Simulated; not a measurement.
**PtSe₂: single-point calculation (part 2 of 2)**

PtSe₂ (P-3m1, 3 atoms in the cell); DFT PBE+U, scalar-relativistic, plane waves, PAW, Ueff = 8 eV on Pt atom 1 d, spin-polarised; cutoff 420 eV, 6×6×4 k-mesh, Gaussian smearing of 0.05 eV, collinear spins. The structure derives from an entry of the Crystallography Open Database. It belongs to a series of runs on one base structure; here: from atoms, default search.

Geometry of the input (Å; fractional positions):
```
3.7240  0.0000  0.0000
-1.8620  3.2251  0.0000
0.0000  0.0000  5.0620
Pt 0.0000  0.0000  0.0000
Se 0.3333  0.6667  0.2500
Se 0.6667  0.3333  0.7500
```

**Log, continued**
```
SCF iter   1: F=—  HF=-23456.492740 eV  |F-HF|=—  |Δ(HF+E_count)|=         —  Δρ=3.12e-2 (↑3.09e-2 ↓3.12e-2)  dr2=7.56e-1  dr2_m=2.49e-1  M=0.324 μB ∫|m|=0.777 μB  β_m=0.30  ethr=1.50e-3  ⟨swp⟩=1.0  Hψ=25873  notcnv=0
preconditioner: auto → Kerker (q_TF=auto, 2.641 Å⁻¹)  [metal: Δε(μ)=0.026 eV  Ē_g=12.729 eV  σ=0.050 eV  W_gap=0.28  n_scr=22 (ndim 8)  ℏωp=22.3 eV  f_vac=0.017  D(μ)=1.32/eV (n_scr^D=8)]
spin=Collinear: Kerker preconditioning applied to the charge; magnetization (m = ρ↑ − ρ↓) channel mixes plain (no charge-response kernel on spin).
SCF iter   2: F=—  HF=-23457.467916 eV  |F-HF|=—  |Δ(HF+E_count)|=   9.75e-1  Δρ=2.37e-2 (↑2.30e-2 ↓2.37e-2)  dr2=2.76e-1  dr2_m=1.65e-1  M=0.176 μB ∫|m|=0.682 μB  β_m=0.65  ethr=1.50e-3  ⟨swp⟩=2.0  Hψ=6151  notcnv=0
SCF iter   3: F=—  HF=-23458.696363 eV  |F-HF|=—  |Δ(HF+E_count)|=         —  Δρ=4.77e-3 (↑4.77e-3 ↓4.55e-3)  dr2=2.15e-2  dr2_m=8.99e-3  M=0.044 μB ∫|m|=0.346 μB  β_m=0.65  ethr=5.51e-4  ⟨swp⟩=2.0  Hψ=7446  notcnv=0  defer=293
Mixer restart at iter 3: flushing history
SCF iter   4: F=—  HF=-23458.714131 eV  |F-HF|=—  |Δ(HF+E_count)|=   1.78e-2  Δρ=3.43e-3 (↑3.27e-3 ↓3.43e-3)  dr2=1.11e-2  dr2_m=5.09e-3  M=0.046 μB ∫|m|=0.259 μB  β_m=0.72  ethr=4.30e-5  ⟨swp⟩=2.5  Hψ=9284  notcnv=0  defer=297
SCF iter   5: F=—  HF=-23458.732904 eV  |F-HF|=—  |Δ(HF+E_count)|=   1.88e-2  Δρ=1.63e-3 (↑1.63e-3 ↓1.40e-3)  dr2=1.32e-3  dr2_m=1.15e-3  M=0.039 μB ∫|m|=0.117 μB  β_m=0.73  ethr=2.21e-5  ⟨swp⟩=2.3  Hψ=8645  notcnv=0  defer=297
SCF iter   6: F=—  HF=-23458.736773 eV  |F-HF|=—  |Δ(HF+E_count)|=   3.87e-3  Δρ=8.10e-4 (↑5.93e-4 ↓8.10e-4)  dr2=2.56e-4  dr2_m=1.90e-4  M=0.023 μB ∫|m|=0.038 μB  β_m=0.87  ethr=2.65e-6  ⟨swp⟩=2.0  Hψ=8931  notcnv=0  defer=342
an SCF from ferromagnetic starting moments (3.00, 0.00, 0.00 Bohr magnetons, atom by atom) was given up at its iteration 6, 0.66 meV above the state that the run had reached, since its moments had collapsed: that state stands; the SCF set out from the atoms and, under a Hubbard term, can stand on another filling of the shells than the run's state, so that by this SCF it is not known whether that order lies lower
WARN: the starting moments were not kept: the SCF closed with an absolute magnetisation of 1.3e-6 μB, where they sum to 4 μB in size (1 site). That is at most 0.1 of that sum. Measured as dr2_m measures the in/out step, that magnetisation stands 2.7e-13 eV from none, at or under the dr2_threshold of 1.0e-7 eV: it is no larger than a step whose dr2_m would equal this threshold. The system may hold no moment; this SCF shows only that its start led to no more than that. To try another start: raise the starting moments (crystal.atoms[].spin, magnetization.per_species, magnetization.initial_magnetization, or on a non-collinear deck that types none of these the spinor_matrix: blocks that start its atoms; where the total moment is fixed, keep their sum and leave initial_magnetization as it is; typed ones take the place of any that the run laid by itself, positive ones on a crystal's lanthanoids without a Hubbard term where scf.initial_density.shell_occupations: [] is typed) or, if the notice of its spin-set hold's release reads "site moments contracting" or "site moments show no strong build", lengthen the hold (scf.mixing.spin_hold: { on: { confirm: 4 } }). Each may lead to a state that holds a moment. A second SCF, from the converged charge density, with the starting moments and any scf.initial_density.shell_occupations laid on it anew, would have followed, and was not run: the deck does not ask for one (magnetization.retry_lost_moments is false, the default). To let it run, set magnetization.retry_lost_moments: true and run the deck again, where that key's refused combinations let it; where memory then withholds it, that run's warning says so.
SCF converged after 18 iterations
Magnetization: 0.0000 μB (25.0000 up, 25.0000 down)
Absolute magnetization: 0.0000 μB (∫|ρ↑−ρ↓|, with the PAW one-centre terms)
Spin contamination: 0.0000 ħ² per cell (⟨S²⟩ above its minimum at these occupations)
Per-site moments (μB) at R_I (Å): [(4.151407022884062e-7, 1.029120625290356), (1.1850036827483652e-7, 1.029120625290356), (1.1850036796750862e-7, 1.029120625290356)]
Free energy (F): -23458.737437 eV
Harris-Foulkes:  -23458.737437 eV  (|F-HF|=7.28e-12)
Internal energy: -23458.735644 eV  (E = F + TS)
E sigma→0 (E₀):  -23458.736540 eV
Entropy (-TS):   -0.001793 eV (-0.598 meV/atom)
Fermi energy:    12.923963 eV
--- Per-component energies (eV) ---
  E_band       = -978.153546
  E_kinetic    = 879.939321
  E_local      = -6806.033587  (includes V_loc(G=0)·N_el)
  E_nonlocal   = -987.811376
  E_hartree    = 3161.011501
  E_xc         = -471.451159
  E_vxc        = -500.958668  (∫ρ·V_xc dr)
  E_hubbard    = 3.214624  (on-site DFT+U / exact-exchange correction)
  E_vhub       = -29.480749  (the Hubbard potential's part of the band-sum identity)
  E_paw        = -13279.668655  (= ΣΔE_a)
  E_vpaw       = 144.169542  (= ΣTr[D̂ρ^β])
  E_aug_tail   = -0.000983  (compensation charges beyond the density's cutoff)
  E_ewald      = -5957.935330
  E_smearing   = -0.001793  (= −TS)
  E_closure    = 0.000000  (closes the sum)
  Σ components = -23458.737437   (vs F -23458.737437, Δ=0.00e0)
--- Forces (eV/Å), atoms counted from 1 ---
  atom   1  Pt     0.00000000    -0.00000000     0.00000000
  atom   2  Se    -0.00000000    -0.00000000     0.87126743
  atom   3  Se     0.00000000     0.00000000    -0.87126743
  max |Σ_I F_I| component: 6.94e-18 eV/Å
--- Stress (GPa, compression-positive) ---
        9.184998       0.000000      -0.000000
        0.000000       9.184998      -0.000000
       -0.000000      -0.000000       5.908079
  P = ⅓ Tr σ = 8.0927 GPa (80.927 kbar)
--- Band table (eV; the first three rows and the last of 48) ---
  k-point 0 ↑: bands = ["-84.9143", "-39.2632", "-39.2632", "-39.1564", "-35.5650", "-35.5650", "-35.5610", "-35.5610", "-35.5603", "-35.5603", "-35.5570", "-35.5561", "-35.5556", "-35.5556", "-2.5254", "0.2484", "4.5786", "5.3379", "5.3379", "6.7673", "6.7673", "9.2351", "12.1408", "12.1408", "13.5273", "14.3421", "14.3421", "16.9058", "17.5379", "20.6844", "20.6844", "25.2419", "25.6926"]
  k-point 1 ↑: bands = ["-84.9144", "-39.2632", "-39.2632", "-39.1564", "-35.5645", "-35.5645", "-35.5611", "-35.5611", "-35.5600", "-35.5600", "-35.5570", "-35.5563", "-35.5563", "-35.5560", "-2.3066", "-0.2688", "5.0874", "5.3576", "5.3576", "6.7457", "6.7457", "9.4965", "11.8881", "11.8881", "12.3324", "14.7973", "14.7973", "17.4048", "18.6869", "20.4928", "20.4928", "23.6474", "23.9003"]
  k-point 2 ↑: bands = ["-84.9144", "-39.2632", "-39.2632", "-39.1564", "-35.5640", "-35.5640", "-35.5605", "-35.5605", "-35.5603", "-35.5603", "-35.5571", "-35.5571", "-35.5571", "-35.5559", "-1.9569", "-0.8647", "5.3775", "5.3775", "5.5620", "6.7244", "6.7244", "10.1856", "10.9245", "11.6842", "11.6842", "15.2467", "15.2467", "18.1731", "19.6569", "20.2007", "20.2007", "22.2954", "22.8764"]
  k-point 23 ↓: bands = ["-84.9141", "-39.2709", "-39.2709", "-39.1560", "-35.5630", "-35.5626", "-35.5626", "-35.5607", "-35.5597", "-35.5587", "-35.5587", "-35.5580", "-35.5554", "-35.5554", "-0.7261", "-0.7261", "5.2269", "5.2269", "6.5727", "7.1754", "7.7877", "7.7877", "9.0500", "9.4416", "9.4416", "15.0053", "15.0053", "19.9823", "20.5564", "20.5564", "20.8324", "23.4607", "23.4607"]
Occupation matrices written to [file]
--- Löwdin populations: 3 sites ---
  site symbol       q [e]    m [muB]
     0     Pt     17.6864     0.0000
     1     Se     16.0653     0.0000
     2     Se     16.0653     0.0000
  spilling = 0.003659 (of n_electrons = 50.000000)
--- Occupation matrices: 1 shell (run DFT+U table (all-electron-ortho-atomic); ε = 2.14e-5) ---
  Pt0 d_5D: site group D3d (-3m)
  Pt0 d_5D up     Tr n = 4.4887  λ = 0.767 0.767 0.984 0.986 0.986  [2× xz 0.31 Eg(1.00) | z2 1.00 A1g(1.00) | 2× x2-y2 0.31 Eg(1.00)]
  Pt0 d_5D dn     Tr n = 4.4887  λ = 0.767 0.767 0.984 0.986 0.986  [2× xz 0.31 Eg(1.00) | z2 1.00 A1g(1.00) | 2× x2-y2 0.31 Eg(1.00)]
  Tr n, λ and their labels are of the run-group-symmetrised matrices; stabiliser: 24 of 24 elements of G0×{1,Θ} (closed), max defect 4.4e-7 at τ = 4.5e-6
```

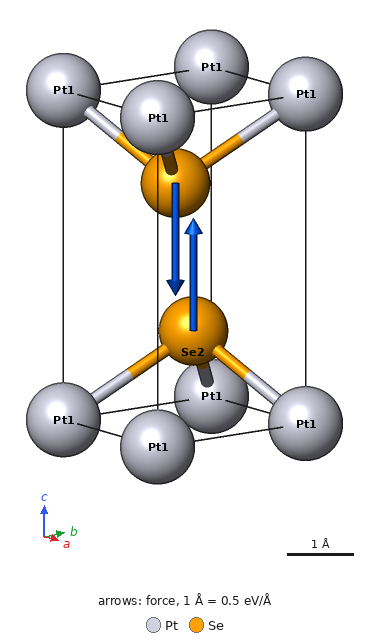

Forces on the atoms as blue arrows (ball-and-stick view of the cell of the calculation, seen slightly off an axis; atoms are numbered from 1 in the order of the input). The largest act on Se2, Se3 (0.87 eV/Å). The geometry is not a stationary point of this energy.

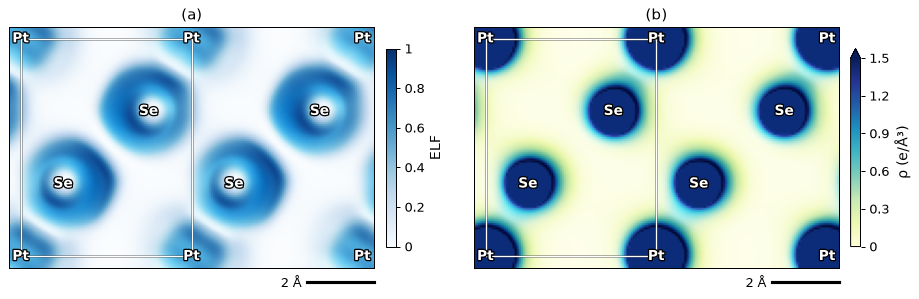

(a) ELF; (b) valence charge density (pseudo) on the (110) plane of the conventional cell. The plane passes through Pt and Se nuclei. Pt–Se (2.49 Å): ρ at the midpoint is about 0.59 e/Å³; the ELF is about 0.45 at the midpoint. Away from the nuclei the density in this plane falls to 0.02 e/Å³ at its lowest. The strong features right at Pt lie inside the PAW spheres (semicore, d or f shells) and say nothing about bonding. The plotted fields are those of the smooth pseudo-waves, so they aren't physical inside the PAW spheres.

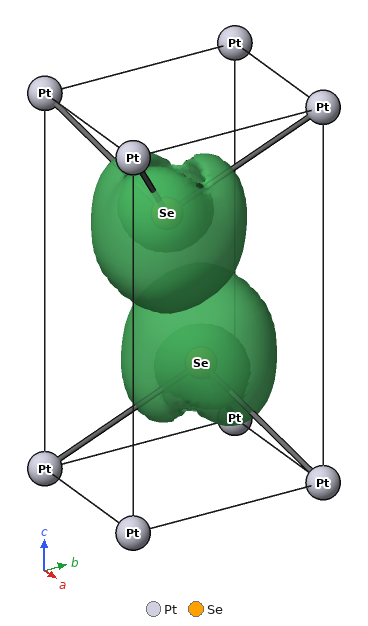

Isosurface of the ELF at 0.7 (green), seen slightly off an axis. Only the valence region is drawn (cores and ρ < 0.01 e/Å³ removed). Sticks mark near contacts. The outline is the cell set on symmetry axes. Along the contacts the grid gives the following. Pt–Se (2.49 Å): the ELF is about 0.45 at the midpoint.

The run behind this (3 atoms in its input) took 9.6 s on 2 threads of AMD EPYC 9R14 (Zen 4), with a peak memory of 0.59 GiB. Launch command: `dft run input.yaml --threads 2 --pin off --max-ram 3072MiB --backend cpu --events-out ev --progress --plain --runs-dir out`. The host was shared, so the time is rough. The program was a development build.
